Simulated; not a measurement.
Geometry relaxation of Al₈N₈F (charge −1) (part 2 of 2)

Continued. System: Al₈N₈F (defect cell, 17 atoms in the cell, total charge −1). Method: DFT PBE, scalar-relativistic, plane waves, PAW, no spin polarisation; cutoff 420 eV, 2×2×2 k-mesh, Gaussian smearing of 0.01 eV. The structure derives from a Materials Project entry. It belongs to a series of runs on one base structure; here: F interstitial, charge -1, atoms relaxed at the host's cell.

Geometry of the input (Å; fractional positions):
```
0.0000  0.0000  5.0180
-3.1302  -5.4217  0.0000
6.2604  0.0000  0.0000
Al 0.4988  0.3361  0.1681
Al 0.5232  0.3333  0.6667
Al 0.4988  0.8319  0.1681
Al 0.4988  0.8319  0.6639
Al 1.0071  0.1639  0.8361
Al 1.0071  0.1639  0.3278
Al 1.0071  0.6722  0.8361
Al 0.9955  0.6667  0.3333
N  0.8696  0.3478  0.1739
N  0.9012  0.3333  0.6667
N  0.8696  0.8261  0.1739
N  0.8696  0.8261  0.6522
N  0.3993  0.1727  0.8273
N  0.3993  0.1727  0.3454
N  0.3993  0.6546  0.8273
N  0.3716  0.6667  0.3333
F  0.1323  0.0000  0.0000
```

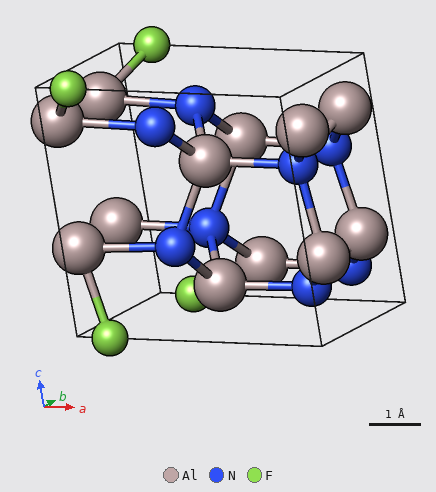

Figure 1. The geometry at step 3 of the log (ball-and-stick view of the cell of the calculation, seen slightly off an axis).

### Output, continued
```
--- Charged-cell corrections in eV (Makov–Payne, q = -1.000 e, ε = [8.294, 8.294, 9.836]) ---
  F (periodic)     = -8190.595275  (uncorrected; the corrections below are reported, never added to it)
  E_corr1          = +0.415679  (monopole, q²α_M/2ε̄L, of the cell on which ε is isotropic)
  F Makov-Payne    = -8190.179596  (F + E_corr1; no measured alignment; for a localised charge, not one spread in a band: unchecked)
  no potential alignment in this run, which stands beside a crystal: run the host's input off dft write-host-input, and read the two finished runs by dft place-levels (neither reads a slab, a wire or a sheet, whose cell leaves a vacuum)
--- Band table (eV) ---
  k-point 0: bands = ["-16.9092", "-7.4482", "-5.8099", "-5.7928", "-5.7928", "-5.5921", "-5.0007", "-5.0007", "-4.9026", "0.5437", "0.5437", "0.9578", "1.6369", "2.0395", "2.0395", "2.7190", "3.4002", "3.4002", "4.0395", "4.7278", "4.7278", "5.2292", "5.4830", "5.5549", "5.5549", "6.2074", "6.2775", "6.2775", "6.5989", "6.5989", "6.7984", "6.7984", "6.9604", "7.4532", "7.4532", "7.5882", "11.6302", "12.9528", "12.9528", "12.9894", "13.3737", "13.3737", "13.9168", "15.4291", "15.4291", "16.1321", "16.9546", "17.2843", "17.2843", "17.9414", "18.3135", "18.3135", "18.3457"]
  k-point 1: bands = ["-16.9081", "-7.0350", "-6.6224", "-5.8909", "-5.6984", "-5.2266", "-5.1830", "-4.9908", "-4.9105", "0.2359", "0.5536", "1.3237", "2.5280", "2.7210", "2.8420", "3.2482", "3.4112", "4.0442", "4.1844", "4.3163", "4.3250", "4.6597", "4.7340", "5.1216", "5.1842", "5.2209", "5.6699", "5.8642", "6.0270", "6.4062", "6.7660", "6.9482", "7.0709", "7.0976", "7.1560", "7.2861", "13.1729", "13.4052", "13.5301", "14.1223", "14.4303", "15.0783", "15.3725", "15.4992", "15.6724", "15.8740", "16.3382", "16.6205", "17.1208", "17.5197", "17.6649", "18.0876", "18.4664"]
  k-point 2: bands = ["-16.9056", "-6.9147", "-6.4550", "-5.4372", "-5.3936", "-5.3936", "-5.3564", "-5.3564", "-5.2423", "0.2204", "0.2204", "0.5372", "1.8829", "1.8829", "2.7495", "2.8680", "2.8680", "3.3028", "4.4460", "4.5015", "5.8693", "5.8693", "5.9455", "5.9759", "5.9759", "6.2177", "6.2177", "6.2380", "6.3375", "6.5566", "6.7699", "6.7699", "6.9708", "6.9708", "7.2557", "7.2557", "12.7462", "12.7462", "12.7527", "12.8433", "12.8433", "13.7188", "13.8729", "15.6731", "15.9511", "15.9511", "16.2532", "16.5238", "16.5238", "17.6181", "17.9477", "18.1541", "18.3023"]
  k-point 3: bands = ["-16.9047", "-6.2855", "-6.2665", "-6.2141", "-5.7976", "-5.4367", "-5.4119", "-5.3962", "-5.1365", "0.2165", "0.4685", "1.2604", "2.5697", "2.7856", "2.9614", "3.3565", "3.4662", "3.5511", "3.6353", "4.1294", "4.4044", "4.9852", "5.1910", "5.2340", "5.9488", "5.9963", "6.2526", "6.2978", "6.3401", "6.4140", "6.5123", "6.5441", "6.5915", "6.8040", "6.9512", "7.3238", "13.6222", "13.7864", "13.9532", "13.9847", "14.0677", "14.2337", "14.5973", "15.4798", "15.9773", "16.2874", "16.5658", "16.5887", "16.6684", "17.0033", "17.3021", "17.9543", "18.3294"]
--- Relaxed structure (4 steps of the walk, 4 accepted, 0 SCFs on fresh bases) ---
  F+E_penalty+E_count = -8190.59527488 eV   max|allowed force component| = 1.941e-2 eV/Å
  atoms:
    - { symbol: Al, position: [0.4993407689502081, 0.3358476792891372, 0.1679238396445686] }
    - { symbol: Al, position: [0.5251087343204628, 0.33333333333333337, 0.6666666666666666] }
    - { symbol: Al, position: [0.4993407689502081, 0.8320761603554314, 0.16792383964456858] }
    - { symbol: Al, position: [0.4993407689502081, 0.8320761603554315, 0.6641523207108628] }
    - { symbol: Al, position: [1.0074052128973947, 0.16323413624283012, 0.83676586375717] }
    - { symbol: Al, position: [1.0074052128973947, 0.16323413624283012, 0.3264682724856601] }
    - { symbol: Al, position: [1.0074052128973947, 0.67353172751434, 0.83676586375717] }
    - { symbol: Al, position: [0.9903811445407051, 0.6666666666666667, 0.3333333333333334] }
    - { symbol: N, position: [0.8689413689223107, 0.34729551089178173, 0.17364775544589092] }
    - { symbol: N, position: [0.9026911523867022, 0.33333333333333337, 0.6666666666666666] }
    - { symbol: N, position: [0.8689413689223107, 0.8263522445541093, 0.1736477554458909] }
    - { symbol: N, position: [0.8689413689223107, 0.8263522445541092, 0.6527044891082183] }
    - { symbol: N, position: [0.4001960964881065, 0.1730411863979557, 0.8269588136020445] }
    - { symbol: N, position: [0.4001960964881065, 0.1730411863979557, 0.3460823727959114] }
    - { symbol: N, position: [0.4001960964881065, 0.6539176272040887, 0.8269588136020443] }
    - { symbol: N, position: [0.3681879994871744, 0.6666666666666667, 0.3333333333333334] }
    - { symbol: F, position: [0.1343139607908965, 5.0751257983706594e-17, 7.837810928269087e-17] }
```

### Trajectory as extended XYZ (Å, eV, eV/Å), 4 frames, from step=1 to step=4
```
17
Lattice="0.0000 0.0000 5.0180 -3.1302 -5.4217 0.0000 6.2604 0.0000 0.0000" Properties=species:S:1:pos:R:3:forces:R:3 step=1 energy=-8190.58390
Al    0.0000   -1.8222    2.5029    0.0000   0.0584   0.1795
Al    3.1302   -1.8072    2.6256    0.0000   0.0000   0.0574
Al   -1.5521   -4.5106    2.5029   -0.0505  -0.0292   0.1795
Al    1.5521   -4.5106    2.5029    0.0505  -0.0292   0.1795
Al    4.7212   -0.8886    5.0539    0.2122   0.1225  -0.0339
Al    1.5392   -0.8886    5.0539   -0.2122   0.1225  -0.0339
Al    3.1302   -3.6444    5.0539    0.0000  -0.2450  -0.0339
Al    0.0000   -3.6145    4.9957    0.0000   0.0000  -0.4038
N     0.0000   -1.8858    4.3636    0.0000  -0.0552  -0.0372
N     3.1302   -1.8072    4.5221    0.0000   0.0000   0.0200
N    -1.4970   -4.4788    4.3636    0.0478   0.0276  -0.0372
N     1.4970   -4.4788    4.3636   -0.0478   0.0276  -0.0372
N     4.6385   -0.9364    2.0039   -0.0907  -0.0524   0.0411
N     1.6220   -0.9364    2.0039    0.0907  -0.0524   0.0411
N     3.1302   -3.5488    2.0039    0.0000   0.1047   0.0411
N     0.0000   -3.6145    1.8645    0.0000   0.0000  -0.1621
F     0.0000    0.0000    0.6639    0.0000   0.0000   0.0403
17
Lattice="0.0000 0.0000 5.0180 -3.1302 -5.4217 0.0000 6.2604 0.0000 0.0000" Properties=species:S:1:pos:R:3:forces:R:3 step=2 energy=-8190.59361
Al    0.0000   -1.8231    2.5025    0.0000   0.0579   0.0903
Al    3.1302   -1.8072    2.6355    0.0000   0.0000   0.0006
Al   -1.5514   -4.5101    2.5025   -0.0502  -0.0290   0.0903
Al    1.5514   -4.5101    2.5025    0.0502  -0.0290   0.0903
Al    4.7253   -0.8863    5.0561    0.0829   0.0479  -0.0235
Al    1.5351   -0.8863    5.0561   -0.0829   0.0479  -0.0235
Al    3.1302   -3.6491    5.0561    0.0000  -0.0958  -0.0235
Al    0.0000   -3.6145    4.9770    0.0000   0.0000  -0.1715
N     0.0000   -1.8838    4.3601    0.0000  -0.0153  -0.0031
N     3.1302   -1.8072    4.5317    0.0000   0.0000  -0.0445
N    -1.4988   -4.4798    4.3601    0.0133   0.0077  -0.0031
N     1.4988   -4.4798    4.3601   -0.0133   0.0077  -0.0031
N     4.6359   -0.9379    2.0078   -0.0232  -0.0134   0.0101
N     1.6245   -0.9379    2.0078    0.0232  -0.0134   0.0101
N     3.1302   -3.5458    2.0078    0.0000   0.0267   0.0101
N     0.0000   -3.6145    1.8490    0.0000   0.0000   0.0010
F     0.0000    0.0000    0.6720    0.0000   0.0000  -0.0087
17
Lattice="0.0000 0.0000 5.0180 -3.1302 -5.4217 0.0000 6.2604 0.0000 0.0000" Properties=species:S:1:pos:R:3:forces:R:3 step=3 energy=-8190.59527
Al    0.0000   -1.8209    2.5057    0.0000  -0.0088  -0.0076
Al    3.1302   -1.8072    2.6350    0.0000   0.0000  -0.0037
Al   -1.5533   -4.5113    2.5057    0.0077   0.0044  -0.0076
Al    1.5533   -4.5113    2.5057   -0.0077   0.0044  -0.0076
Al    4.7275   -0.8850    5.0552    0.0116   0.0067   0.0086
Al    1.5329   -0.8850    5.0552   -0.0116   0.0067   0.0086
Al    3.1302   -3.6517    5.0552    0.0000  -0.0134   0.0086
Al    0.0000   -3.6145    4.9698    0.0000   0.0000  -0.0062
N     0.0000   -1.8829    4.3604    0.0000  -0.0026  -0.0003
N     3.1302   -1.8072    4.5297    0.0000   0.0000  -0.0008
N    -1.4995   -4.4802    4.3604    0.0022   0.0013  -0.0003
N     1.4995   -4.4802    4.3604   -0.0022   0.0013  -0.0003
N     4.6355   -0.9382    2.0082    0.0015   0.0009   0.0050
N     1.6250   -0.9382    2.0082   -0.0015   0.0009   0.0050
N     3.1302   -3.5453    2.0082    0.0000  -0.0018   0.0050
N     0.0000   -3.6145    1.8476    0.0000   0.0000   0.0133
F     0.0000    0.0000    0.6740    0.0000   0.0000  -0.0197
17
Lattice="0.0000 0.0000 5.0180 -3.1302 -5.4217 0.0000 6.2604 0.0000 0.0000" Properties=species:S:1:pos:R:3:forces:R:3 step=4 energy=-8190.59527
Al    0.0000   -1.8209    2.5057    0.0000  -0.0088  -0.0077
Al    3.1302   -1.8072    2.6350    0.0000   0.0000  -0.0041
Al   -1.5533   -4.5113    2.5057    0.0076   0.0044  -0.0077
Al    1.5533   -4.5113    2.5057   -0.0076   0.0044  -0.0077
Al    4.7275   -0.8850    5.0552    0.0117   0.0068   0.0088
Al    1.5329   -0.8850    5.0552   -0.0117   0.0068   0.0088
Al    3.1302   -3.6517    5.0552    0.0000  -0.0135   0.0088
Al    0.0000   -3.6145    4.9698    0.0000   0.0000  -0.0062
N     0.0000   -1.8829    4.3604    0.0000  -0.0025  -0.0004
N     3.1302   -1.8072    4.5297    0.0000   0.0000  -0.0010
N    -1.4995   -4.4802    4.3604    0.0022   0.0013  -0.0004
N     1.4995   -4.4802    4.3604   -0.0022   0.0013  -0.0004
N     4.6355   -0.9382    2.0082    0.0016   0.0009   0.0051
N     1.6250   -0.9382    2.0082   -0.0016   0.0009   0.0051
N     3.1302   -3.5453    2.0082    0.0000  -0.0019   0.0051
N     0.0000   -3.6145    1.8476    0.0000   0.0000   0.0135
F     0.0000    0.0000    0.6740    0.0000   0.0000  -0.0194
```

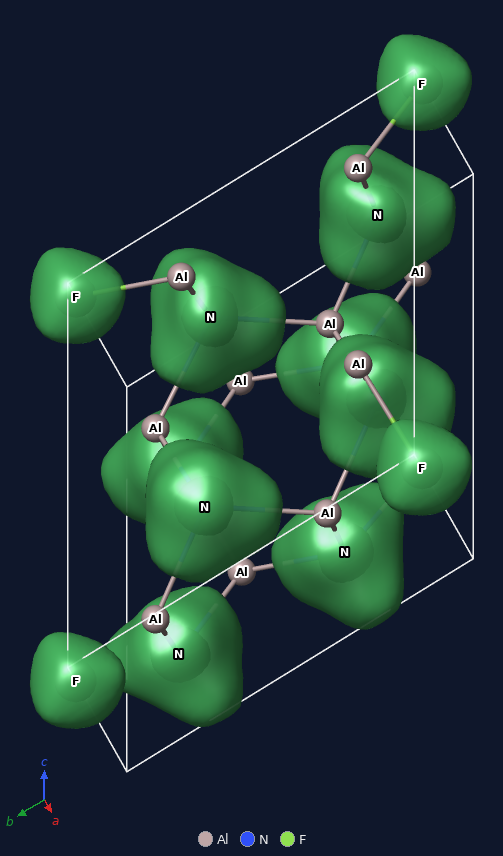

Figure 2. Isosurface of the electron localisation function at 0.7 (green), seen at an oblique angle. Only the valence region is drawn (cores and ρ < 0.01 e/Å³ removed). Sticks mark near contacts. The outline is the calculation cell. Values along some short contacts: Al–N (1.84 Å): the ELF peaks at about 0.90 between the atoms, which marks a shared but strongly polarised pair. Al–F (1.88 Å): the ELF is about 0.60 at the midpoint. In a PAW calculation such maps are meaningful between the atoms, not at the nuclei.

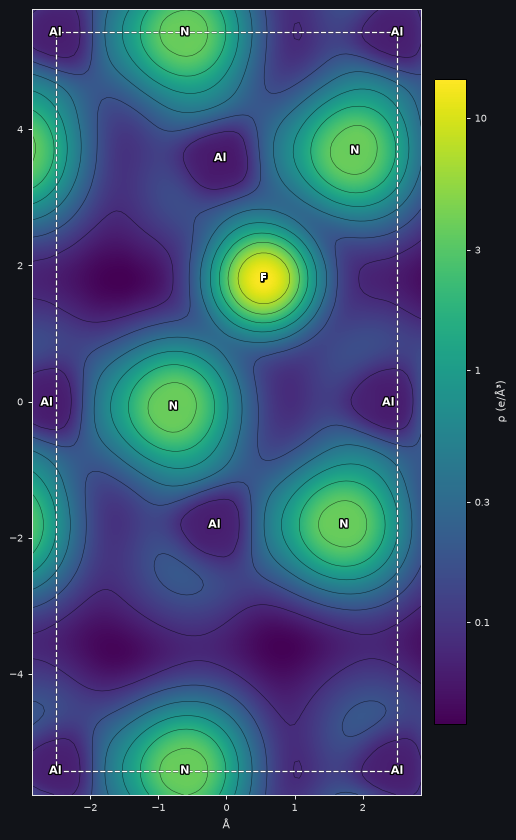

Figure 3. Valence pseudo-density on the (011) plane of the calculation cell. The section cuts through Al, N and F sites. Al–N (1.84 Å): ρ at the midpoint is about 0.75 e/Å³. Al–F (1.88 Å): ρ is about 0.49 e/Å³ halfway. Al–N (1.89 Å): the density is about 0.69 e/Å³ at the midpoint. Al–N (1.97 Å): the density is about 0.6 e/Å³ at the midpoint. Away from the nuclei the density in this plane falls to 0.04 e/Å³ at its lowest.

### Key numbers

| quantity | value |
| --- | --- |
| outcome | converged |
| electrons treated | 72 |
| free energy | −8190.5953 eV |
| Fermi energy | 9.609 eV |
| gap on the k-point mesh | 4.04 eV |
| final volume | 170.32 Å³ |
| largest force (length of the vector) at the end | 0.019 eV/Å |
| hardware | 4 threads of Arm Neoverse V1, 24 GiB of memory available, shared host |
| wall time | 3.3 s (CPU time 11 s) |
| peak memory | 0.47 GiB |
